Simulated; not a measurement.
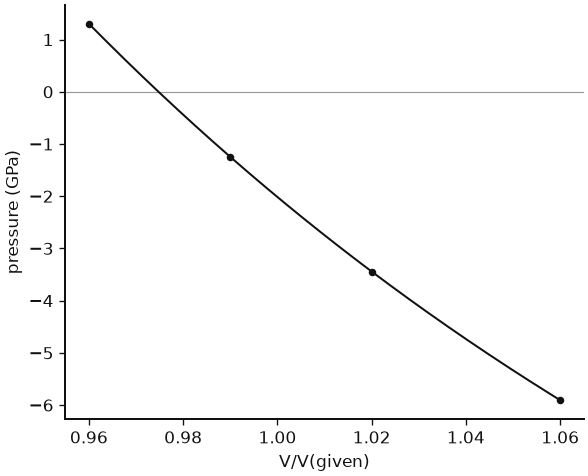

Plotted: pressure against V/V(given).

Computed with an electronic-structure code: periodic Kohn-Sham DFT of a crystal at fixed atoms, scaled to the stated factor times the given cell; pressure positive in compression, energy less spherical unpolarised free atoms. Level: PBEsol.

**For which of these solids was it computed?**
A. SrGaSiH, P3m1 (No. 156), 19.0 Å³/atom
B. Li₂O, Fm-3m (No. 225), 8.2 Å³/atom
C. In₂Pt, Fm-3m (No. 225), 21.5 Å³/atom

B, Li₂O: pressure from −5.906 GPa to 1.303 GPa. The others give: In₂Pt, pressure from −5.0 GPa to 8.5 GPa; SrGaSiH, pressure from −4.986 GPa to −0.050 GPa.

For In₂Pt, limits of the calculation: PAW files made with PBE; no spin-orbit coupling on heavy atoms.

For Li₂O, limits of the calculation: PAW files made with PBE.

For SrGaSiH, limits of the calculation: PAW files made with PBE; the volumes run don't bracket the minimum of the energy, so any equilibrium value is extrapolated; the atomic fractions, and in a volume scan the shape, are frozen while scaling, which makes layered, chain and framework solids too stiff.

Time and hardware: 17 timed runs behind this (inputs of 3 to 4 atoms) needed 0.85 to 22 s of wall time each (median 4.2 s), on one thread of Intel Xeon 6975P-C (Granite Rapids). The hosts were shared, so the times are rough. The program was a development build.
